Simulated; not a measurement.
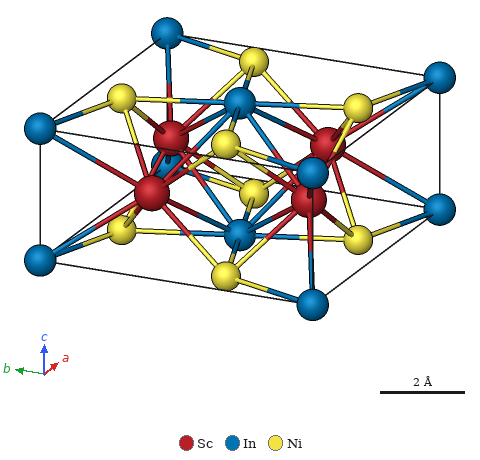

Lattice vibrations of crystalline Sc₂InNi₂, space group P4/mbm (No. 127), at the zone centre. Style: ball-and-stick. Shown: the cell of the calculation, from a free direction.

Level of theory: DFT PBE, scalar-relativistic, plane waves, PAW. Settings: plane-wave cutoff 420 eV; k-point mesh 6 × 6 × 12; occupations fermi dirac; smearing width 0.15 eV; no spin polarisation.

The frequencies depend somewhat on the k-mesh and the smearing.

Question: Which optical modes does it have, at what frequencies, and is it stable there?

Answer: The calculation's cell holds 10 atoms, so there are 27 optical modes, in 20 levels. The optical modes span A₁u + 5E_u + 2A₂g + 2B₁g + 2A₂u + 2A₁g + 2B₁u + 2E_g + 2B₂g. No level is unstable.

```tsv
level	symmetry	frequency (cm⁻¹)	activity
1	A₁u	91	silent
2	E_u	91	infrared-active
3	A₂g	96	silent
4	B₁g	106	Raman-active
5	A₂u	110	infrared-active
6	E_u	120	infrared-active
7	A₁g	122	Raman-active
8	B₁u	125	silent
9	E_g	131	Raman-active
10	E_u	152	infrared-active
11	A₂g	172	silent
12	B₁u	172	silent
13	B₁g	176	Raman-active
14	E_g	180	Raman-active
15	B₂g	191	Raman-active
16	E_u	196	infrared-active
17	A₂u	199	infrared-active
18	E_u	207	infrared-active
19	A₁g	217	Raman-active
20	B₂g	223	Raman-active
```

In this calculation the crystal has no gap, so free carriers would screen its infrared response.

The modes drawn as arrows (one member of each degenerate set), 6 of the levels:

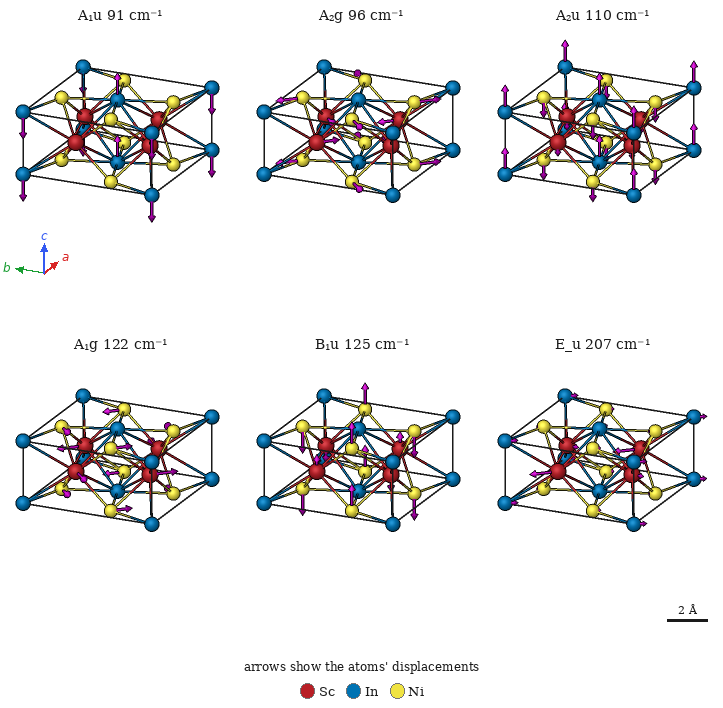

Run time: the PBE phonon run behind this took 15 min on 4 threads of AMD EPYC 7R43 (Zen 3), with a peak memory of 4.9 GiB. Launch command: `dft run input.yaml --threads 4 --pin off --max-ram 8192MiB --backend cpu --events-out ev --progress --plain --runs-dir out`. The host was shared, and the program was a development build.
